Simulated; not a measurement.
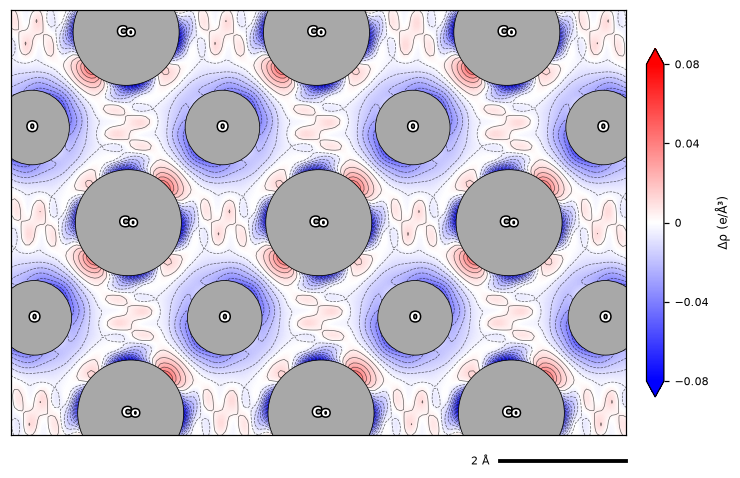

CoO. Difference of the valence pseudo-densities of two functionals at the same geometry, on the (001) plane of the calculation cell: PBE less r2SCAN.

Both computed with an electronic-structure code (plane waves, PAW), on the same k-point mesh. Grey discs cover the atomic cores.

```
CELL_PARAMETERS angstrom
-1.50800 1.50800 2.10725
1.50800 -1.50800 2.10725
1.50800 1.50800 -2.10725
ATOMIC_POSITIONS crystal
Co 0.00000 0.00000 0.00000
O 0.50000 0.50000 0.00000
```

> What does the difference map show?

Against r2SCAN, PBE gives more density around Co (+0.011 e/Å³ on average at 1.0 Å from the nucleus) and less density around O (−0.022 e/Å³ on average at 0.7 Å from the nucleus).

Run times: of two timed runs behind this, the shorter took 87 s of wall time and the longer 5.7 min, on one thread of Intel Xeon Platinum 8259CL (Skylake/Cascade Lake). Shared hosts; development build.
